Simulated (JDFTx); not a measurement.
# Run report: MgBr₂, geometry relaxation (part 2 of 3)

MgBr₂ (3 atoms in the cell); Kohn-Sham DFT of a periodic cell, PBEsol, PseudoDojo-SR-PBEsol-0.4.1-standard, no spin polarisation (JDFTx 1.7.0 (patched build)); cutoff 1142.88 eV, 6×6×4 k-mesh, fermi-dirac of 0.05 eV. The structure derives from an entry of the Crystallography Open Database.

Geometry of the input (Å; fractional positions):
```
3.8100  0.0000  0.0000
-1.9050  3.2996  0.0000
0.0000  0.0000  6.2600
Br 0.6667  0.3333  0.7500
Br 0.3333  0.6667  0.2500
Mg 0.0000  0.0000  0.0000
```

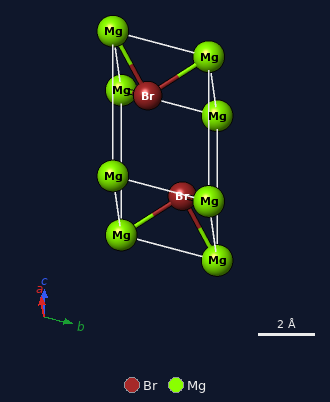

The starting structure (ball-and-stick view of the cell of the calculation, seen at an oblique angle).

What the program printed, continued
```
-------- Electronic minimization -----------
Will mix electronic density at each iteration.
	FillingsUpdate:  mu: +0.153038863  nElectrons: 24.000000
	FillingsUpdate:  mu: +0.153265762  nElectrons: 24.000000
SCF: Cycle:  0   F: -86.479669868758151   dF: +3.575e-02   |Residual|: 1.223e-01   |deigs|: 4.623e-03
	FillingsUpdate:  mu: +0.148454807  nElectrons: 24.000000
SCF: Cycle:  1   F: -86.544998835979015   dF: -6.533e-02   |Residual|: 5.669e-02   |deigs|: 1.237e-02
	FillingsUpdate:  mu: +0.149905761  nElectrons: 24.000000
SCF: Cycle:  2   F: -86.567678772579114   dF: -2.268e-02   |Residual|: 1.897e-02   |deigs|: 1.110e-02
	FillingsUpdate:  mu: +0.152096362  nElectrons: 24.000000
SCF: Cycle:  3   F: -86.567816151595707   dF: -1.374e-04   |Residual|: 7.332e-03   |deigs|: 2.169e-03
	FillingsUpdate:  mu: +0.153198495  nElectrons: 24.000000
SCF: Cycle:  4   F: -86.568115626300056   dF: -2.995e-04   |Residual|: 3.350e-03   |deigs|: 2.824e-03
	FillingsUpdate:  mu: +0.153095651  nElectrons: 24.000000
SCF: Cycle:  5   F: -86.568125135524127   dF: -9.509e-06   |Residual|: 8.536e-04   |deigs|: 6.060e-04
	FillingsUpdate:  mu: +0.153269906  nElectrons: 24.000000
SCF: Cycle:  6   F: -86.568126146506984   dF: -1.011e-06   |Residual|: 3.332e-04   |deigs|: 1.373e-04
	FillingsUpdate:  mu: +0.153331795  nElectrons: 24.000000
SCF: Cycle:  7   F: -86.568126424154968   dF: -2.776e-07   |Residual|: 1.344e-04   |deigs|: 6.953e-05
	FillingsUpdate:  mu: +0.153308837  nElectrons: 24.000000
SCF: Cycle:  8   F: -86.568126499195586   dF: -7.504e-08   |Residual|: 8.557e-05   |deigs|: 2.025e-05
	FillingsUpdate:  mu: +0.153311795  nElectrons: 24.000000
SCF: Cycle:  9   F: -86.568126513361335   dF: -1.417e-08   |Residual|: 1.996e-05   |deigs|: 4.440e-06
	FillingsUpdate:  mu: +0.153315692  nElectrons: 24.000000
SCF: Cycle: 10   F: -86.568126514870187   dF: -1.509e-09   |Residual|: 1.223e-05   |deigs|: 4.745e-06
	FillingsUpdate:  mu: +0.153314765  nElectrons: 24.000000
SCF: Cycle: 11   F: -86.568126516044998   dF: -1.175e-09   |Residual|: 4.402e-06   |deigs|: 5.049e-06
	FillingsUpdate:  mu: +0.153314738  nElectrons: 24.000000
SCF: Cycle: 12   F: -86.568126516156610   dF: -1.116e-10   |Residual|: 1.785e-06   |deigs|: 2.173e-06
	FillingsUpdate:  mu: +0.153314751  nElectrons: 24.000000
SCF: Cycle: 13   F: -86.568126516189537   dF: -3.293e-11   |Residual|: 8.843e-07   |deigs|: 2.015e-06
SCF: Converged (|Delta E|<1.000000e-09 for 2 iters).

Setting wave functions to eigenvectors of Hamiltonian
# Lattice vectors:
R =
[      7.19578     -3.59789            0  ]
[            0      6.23173            0  ]
[            0            0      11.7949  ]
unit cell volume = 528.908

# Strain tensor in Cartesian coordinates:
[ -0.000566142            0            0  ]
[            0 -0.000566142            0  ]
[            0            0  -0.00294171  ]

# Stress tensor in Cartesian coordinates [Eh/a0^3]:
[  -8.4443e-06            0            0  ]
[            0  -8.4443e-06            0  ]
[            0            0 -1.03314e-05  ]

# Ionic positions in cartesian coordinates:
ion Br   3.597890197966934   2.077242874297548   8.940849692755013 1
ion Br   0.000000000000000   4.154485748595095   2.854036377235844 1
ion Mg   0.000000000000000   0.000000000000000  -0.000000000033235 1

# Forces in Cartesian coordinates:
force Br   0.000000000000000   0.000000000000000   0.001235587401010 1
force Br   0.000000000000000  -0.000000000000000  -0.001235587401009 1
force Mg  -0.000000000000000  -0.000000000000000  -0.000000000000000 1

# Energy components:
   Eewald =      -44.3467255532966362
       EH =       31.3235693185119324
     Eloc =      -88.7870352815499615
      Enl =      -13.6451657904731753
      Exc =      -18.1350852132767351
 Exc_core =        4.3349431177903188
       KE =       42.6873728861047113
-------------------------------------
     Etot =      -86.5681265161895368
       TS =        0.0000000000000038
-------------------------------------
        F =      -86.5681265161895368

LatticeMinimize: Iter:   2  F: -86.568126516189537  |grad|_K:  2.029e-03  alpha:  1.000e+00  linmin: -1.936e-01

#--- Lowdin population analysis ---
# oxidation-state Br -0.602 -0.602
# oxidation-state Mg +1.406

-------- Electronic minimization -----------
Will mix electronic density at each iteration.
	FillingsUpdate:  mu: +0.153314751  nElectrons: 24.000000
	FillingsUpdate:  mu: +0.151710582  nElectrons: 24.000000
SCF: Cycle:  0   F: -86.568177541311371   dF: -2.271e-05   |Residual|: 1.381e-03   |deigs|: 2.759e-05
	FillingsUpdate:  mu: +0.151624125  nElectrons: 24.000000
SCF: Cycle:  1   F: -86.568180182463962   dF: -2.641e-06   |Residual|: 7.012e-04   |deigs|: 1.012e-04
	FillingsUpdate:  mu: +0.151561583  nElectrons: 24.000000
SCF: Cycle:  2   F: -86.568181356556920   dF: -1.174e-06   |Residual|: 1.799e-04   |deigs|: 9.755e-05
	FillingsUpdate:  mu: +0.151589193  nElectrons: 24.000000
SCF: Cycle:  3   F: -86.568181372723387   dF: -1.617e-08   |Residual|: 1.158e-04   |deigs|: 2.507e-05
	FillingsUpdate:  mu: +0.151578749  nElectrons: 24.000000
SCF: Cycle:  4   F: -86.568181409938546   dF: -3.722e-08   |Residual|: 3.612e-05   |deigs|: 1.442e-05
	FillingsUpdate:  mu: +0.151572542  nElectrons: 24.000000
SCF: Cycle:  5   F: -86.568181415989585   dF: -6.051e-09   |Residual|: 1.921e-05   |deigs|: 6.194e-06
	FillingsUpdate:  mu: +0.151570860  nElectrons: 24.000000
SCF: Cycle:  6   F: -86.568181416715660   dF: -7.261e-10   |Residual|: 5.570e-06   |deigs|: 3.339e-06
	FillingsUpdate:  mu: +0.151570888  nElectrons: 24.000000
SCF: Cycle:  7   F: -86.568181416990186   dF: -2.745e-10   |Residual|: 2.192e-06   |deigs|: 2.196e-06
SCF: Converged (|Delta E|<1.000000e-09 for 2 iters).

Setting wave functions to eigenvectors of Hamiltonian
# Lattice vectors:
R =
[      7.20551     -3.60275            0  ]
[            0      6.24015            0  ]
[            0            0      11.8157  ]
unit cell volume = 531.275

# Strain tensor in Cartesian coordinates:
[  0.000785133            0            0  ]
[            0  0.000785133            0  ]
[            0            0  -0.00118207  ]

# Stress tensor in Cartesian coordinates [Eh/a0^3]:
[ -7.54819e-06            0            0  ]
[            0 -7.54819e-06            0  ]
[            0            0 -1.45956e-05  ]

# Ionic positions in cartesian coordinates:
ion Br   3.602754688840522   2.080051389412831   8.974156821592324 1
ion Br   0.000000000000000   4.160102778825661   2.841545229806969 1
ion Mg   0.000000000000000   0.000000000000000  -0.000000000033294 1

# Forces in Cartesian coordinates:
force Br   0.000000000000000   0.000000000000000   0.000578725331993 1
force Br   0.000000000000000  -0.000000000000000  -0.000578725331993 1
force Mg   0.000000000000000  -0.000000000000000   0.000000000000000 1

# Energy components:
   Eewald =      -44.1392563668611544
       EH =       31.4917400020749696
     Eloc =      -89.1634785223259598
      Enl =      -13.6451806315959860
      Exc =      -18.1352465601270652
 Exc_core =        4.3349431077666791
       KE =       42.6882975540783178
-------------------------------------
     Etot =      -86.5681814169901855
       TS =        0.0000000000000037
-------------------------------------
        F =      -86.5681814169901855

LatticeMinimize: Iter:   3  F: -86.568181416990186  |grad|_K:  1.441e-03  alpha:  1.000e+00  linmin: -1.867e-01

#--- Lowdin population analysis ---
# oxidation-state Br -0.602 -0.602
# oxidation-state Mg +1.407

-------- Electronic minimization -----------
Will mix electronic density at each iteration.
	FillingsUpdate:  mu: +0.151570888  nElectrons: 24.000000
	FillingsUpdate:  mu: +0.147787498  nElectrons: 24.000000
SCF: Cycle:  0   F: -86.568240040929012   dF: -3.581e-05   |Residual|: 2.058e-03   |deigs|: 3.520e-05
	FillingsUpdate:  mu: +0.147552042  nElectrons: 24.000000
SCF: Cycle:  1   F: -86.568245316766394   dF: -5.276e-06   |Residual|: 8.708e-04   |deigs|: 3.532e-04
	FillingsUpdate:  mu: +0.147435880  nElectrons: 24.000000
SCF: Cycle:  2   F: -86.568246452251586   dF: -1.135e-06   |Residual|: 2.526e-04   |deigs|: 2.637e-04
	FillingsUpdate:  mu: +0.147470472  nElectrons: 24.000000
SCF: Cycle:  3   F: -86.568246483150375   dF: -3.090e-08   |Residual|: 9.095e-05   |deigs|: 3.023e-05
	FillingsUpdate:  mu: +0.147465346  nElectrons: 24.000000
SCF: Cycle:  4   F: -86.568246505934837   dF: -2.278e-08   |Residual|: 2.750e-05   |deigs|: 4.037e-05
	FillingsUpdate:  mu: +0.147469055  nElectrons: 24.000000
SCF: Cycle:  5   F: -86.568246509173804   dF: -3.239e-09   |Residual|: 1.344e-05   |deigs|: 4.297e-06
	FillingsUpdate:  mu: +0.147470200  nElectrons: 24.000000
SCF: Cycle:  6   F: -86.568246509984803   dF: -8.110e-10   |Residual|: 4.659e-06   |deigs|: 5.115e-06
	FillingsUpdate:  mu: +0.147470252  nElectrons: 24.000000
SCF: Cycle:  7   F: -86.568246510160193   dF: -1.754e-10   |Residual|: 2.795e-06   |deigs|: 1.436e-06
SCF: Converged (|Delta E|<1.000000e-09 for 2 iters).

Setting wave functions to eigenvectors of Hamiltonian
# Lattice vectors:
R =
[      7.22402     -3.61201            0  ]
[            0      6.25618            0  ]
[            0            0      11.8759  ]
unit cell volume = 536.727

# Strain tensor in Cartesian coordinates:
[   0.00335606            0            0  ]
[            0   0.00335606            0  ]
[            0            0   0.00390392  ]

# Stress tensor in Cartesian coordinates [Eh/a0^3]:
[  2.42919e-07            0            0  ]
[            0  2.42919e-07            0  ]
[            0            0 -1.00525e-05  ]

# Ionic positions in cartesian coordinates:
ion Br   3.612009834154808   2.085394850051319   9.038076803450210 1
ion Br   0.000000000000001   4.170789700102638   2.837790930158417 1
ion Mg   0.000000000000000   0.000000000000000  -0.000000000033463 1

# Forces in Cartesian coordinates:
force Br  -0.000000000000000  -0.000000000000000   0.000625271612387 1
force Br  -0.000000000000000   0.000000000000000  -0.000625271612387 1
force Mg   0.000000000000000  -0.000000000000000  -0.000000000000000 1

# Energy components:
   Eewald =      -43.8186504798658589
       EH =       31.7254468712964446
     Eloc =      -89.7140073480632907
      Enl =      -13.6453816258635072
      Exc =      -18.1325267782481312
 Exc_core =        4.3349431292454970
       KE =       42.6819297213386477
-------------------------------------
     Etot =      -86.5682465101601935
       TS =        0.0000000000000038
-------------------------------------
        F =      -86.5682465101601935

LatticeMinimize: Iter:   4  F: -86.568246510160193  |grad|_K:  1.107e-03  alpha:  1.000e+00  linmin: -3.427e-01

#--- Lowdin population analysis ---
# oxidation-state Br -0.603 -0.603
# oxidation-state Mg +1.407

-------- Electronic minimization -----------
Will mix electronic density at each iteration.
	FillingsUpdate:  mu: +0.147470252  nElectrons: 24.000000
	FillingsUpdate:  mu: +0.141226099  nElectrons: 24.000000
SCF: Cycle:  0   F: -86.545334978839051   dF: +1.011e-02   |Residual|: 6.160e-02   |deigs|: 1.248e-03
	FillingsUpdate:  mu: +0.139257935  nElectrons: 24.000000
SCF: Cycle:  1   F: -86.562114829692433   dF: -1.678e-02   |Residual|: 2.856e-02   |deigs|: 6.494e-03
	FillingsUpdate:  mu: +0.140014138  nElectrons: 24.000000
[... 8 further cycles ...]
SCF: Cycle: 10   F: -86.568327112671156   dF: -7.454e-10   |Residual|: 5.619e-06   |deigs|: 1.193e-06
	FillingsUpdate:  mu: +0.142007269  nElectrons: 24.000000
SCF: Cycle: 11   F: -86.568327112976831   dF: -3.057e-10   |Residual|: 4.207e-06   |deigs|: 1.428e-06
SCF: Converged (|Delta E|<1.000000e-09 for 2 iters).

Setting wave functions to eigenvectors of Hamiltonian
# Lattice vectors:
R =
[      7.22857     -3.61429            0  ]
[            0      6.26013            0  ]
[            0            0      12.0042  ]
unit cell volume = 543.211

# Strain tensor in Cartesian coordinates:
[   0.00398864            0            0  ]
[            0   0.00398864            0  ]
[            0            0    0.0147514  ]

# Stress tensor in Cartesian coordinates [Eh/a0^3]:
[  1.62524e-06            0            0  ]
[            0  1.62524e-06            0  ]
[            0            0 -8.05653e-06  ]

# Ionic positions in cartesian coordinates:
ion Br   3.614287073845340   2.086709614999631   9.170727651429868 1
ion Br   0.000000000000000   4.173419229999262   2.833462717319506 1
ion Mg   0.000000000000000   0.000000000000000  -0.000000000033825 1

# Forces in Cartesian coordinates:
force Br  -0.000000000000000  -0.000000000000000   0.000211690862604 1
force Br  -0.000000000000000  -0.000000000000000  -0.000211690862603 1
force Mg  -0.000000000000000  -0.000000000000000   0.000000000000000 1

# Energy components:
   Eewald =      -43.2492701396893722
       EH =       32.1913696798479307
     Eloc =      -90.7488343924204344
      Enl =      -13.6455534471759403
      Exc =      -18.1316332585312736
 Exc_core =        4.3349431572848918
       KE =       42.6806512877073629
-------------------------------------
     Etot =      -86.5683271129768315
       TS =        0.0000000000000038
-------------------------------------
        F =      -86.5683271129768315

LatticeMinimize: Iter:   5  F: -86.568327112976831  |grad|_K:  6.368e-04  alpha:  1.000e+00  linmin: -2.660e-01

#--- Lowdin population analysis ---
# oxidation-state Br -0.603 -0.603
# oxidation-state Mg +1.407

-------- Electronic minimization -----------
Will mix electronic density at each iteration.
	FillingsUpdate:  mu: +0.142007269  nElectrons: 24.000000
	FillingsUpdate:  mu: +0.138917562  nElectrons: 24.000000
SCF: Cycle:  0   F: -86.568313984527350   dF: -3.527e-05   |Residual|: 2.886e-03   |deigs|: 5.951e-05
	FillingsUpdate:  mu: +0.138721628  nElectrons: 24.000000
SCF: Cycle:  1   F: -86.568351106075809   dF: -3.712e-05   |Residual|: 1.307e-03   |deigs|: 4.436e-04
	FillingsUpdate:  mu: +0.138643066  nElectrons: 24.000000
[... 5 further cycles ...]
SCF: Cycle:  7   F: -86.568363497603485   dF: -5.222e-10   |Residual|: 3.618e-06   |deigs|: 1.679e-06
	FillingsUpdate:  mu: +0.138773498  nElectrons: 24.000000
SCF: Cycle:  8   F: -86.568363497710834   dF: -1.073e-10   |Residual|: 1.546e-06   |deigs|: 7.240e-07
SCF: Converged (|Delta E|<1.000000e-09 for 2 iters).

Setting wave functions to eigenvectors of Hamiltonian
# Lattice vectors:
R =
[      7.21429     -3.60715            0  ]
[            0      6.24776            0  ]
[            0            0      12.1306  ]
unit cell volume = 546.763

# Strain tensor in Cartesian coordinates:
[   0.00200487            0            0  ]
[            0   0.00200487            0  ]
[            0            0    0.0254343  ]

# Stress tensor in Cartesian coordinates [Eh/a0^3]:
[   5.3509e-07            0            0  ]
[            0   5.3509e-07            0  ]
[            0            0  7.21366e-07  ]

# Ionic positions in cartesian coordinates:
ion Br   3.607145653008050   2.082586513756906   9.281483891857317 1
ion Br   0.000000000000000   4.165173027513812   2.849080861971583 1
ion Mg   0.000000000000000   0.000000000000000  -0.000000000034181 1

# Forces in Cartesian coordinates:
force Br   0.000000000000000   0.000000000000000   0.000713492249894 1
force Br   0.000000000000000   0.000000000000000  -0.000713492249895 1
force Mg  -0.000000000000000   0.000000000000000  -0.000000000000000 1

# Energy components:
   Eewald =      -42.8905873463916407
       EH =       32.4941840969910700
     Eloc =      -91.4092011581419683
      Enl =      -13.6457416163057097
      Exc =      -18.1307418308504182
 Exc_core =        4.3349431397302425
       KE =       42.6787812172576153
-------------------------------------
     Etot =      -86.5683634977108341
       TS =        0.0000000000000039
-------------------------------------
        F =      -86.5683634977108341

LatticeMinimize: Iter:   6  F: -86.568363497710834  |grad|_K:  1.011e-03  alpha:  1.000e+00  linmin: -6.492e-01

#--- Lowdin population analysis ---
# oxidation-state Br -0.603 -0.603
# oxidation-state Mg +1.407

-------- Electronic minimization -----------
Will mix electronic density at each iteration.
	FillingsUpdate:  mu: +0.138773498  nElectrons: 24.000000
	FillingsUpdate:  mu: +0.121039514  nElectrons: 24.000000
SCF: Cycle:  0   F: -86.397475309478224   dF: +8.251e-02   |Residual|: 1.635e-01   |deigs|: 9.262e-03
	FillingsUpdate:  mu: +0.114274639  nElectrons: 24.000000
SCF: Cycle:  1   F: -86.521329261056806   dF: -1.239e-01   |Residual|: 7.618e-02   |deigs|: 1.845e-02
	FillingsUpdate:  mu: +0.119371659  nElectrons: 24.000000
[... 10 further cycles ...]
SCF: Cycle: 12   F: -86.568346283611163   dF: -1.662e-10   |Residual|: 2.540e-06   |deigs|: 7.962e-07
	FillingsUpdate:  mu: +0.128058721  nElectrons: 24.000000
SCF: Cycle: 13   F: -86.568346283678835   dF: -6.767e-11   |Residual|: 1.389e-06   |deigs|: 8.934e-07
SCF: Converged (|Delta E|<1.000000e-09 for 2 iters).

Setting wave functions to eigenvectors of Hamiltonian
LatticeMinimize: 	Wolfe criterion not satisfied: alpha: 1  (E-E0)/|gdotd0|: 0.145774  gdotd/gdotd0: -1.30724 (taking cubic step)

-------- Electronic minimization -----------
Will mix electronic density at each iteration.
	FillingsUpdate:  mu: +0.128058721  nElectrons: 24.000000
	FillingsUpdate:  mu: +0.133239761  nElectrons: 24.000000
SCF: Cycle:  0   F: -86.568314891639503   dF: -3.144e-04   |Residual|: 5.103e-03   |deigs|: 3.353e-04
	FillingsUpdate:  mu: +0.133777627  nElectrons: 24.000000
SCF: Cycle:  1   F: -86.568373091549034   dF: -5.820e-05   |Residual|: 2.486e-03   |deigs|: 7.759e-04
	FillingsUpdate:  mu: +0.134083711  nElectrons: 24.000000
[... 6 further cycles ...]
SCF: Cycle:  8   F: -86.568391223158912   dF: -4.637e-10   |Residual|: 3.257e-06   |deigs|: 2.480e-06
	FillingsUpdate:  mu: +0.133910626  nElectrons: 24.000000
SCF: Cycle:  9   F: -86.568391223271320   dF: -1.124e-10   |Residual|: 1.014e-06   |deigs|: 1.761e-06
SCF: Converged (|Delta E|<1.000000e-09 for 2 iters).

Setting wave functions to eigenvectors of Hamiltonian
# Lattice vectors:
R =
[      7.20284     -3.60142            0  ]
[            0      6.23785            0  ]
[            0            0      12.3155  ]
unit cell volume = 553.338

# Strain tensor in Cartesian coordinates:
[  0.000414936            0            0  ]
[            0  0.000414936            0  ]
[            0            0    0.0410667  ]
```

The command was `jdftx -c 2 -i MgBr2.in -o MgBr2.out`.
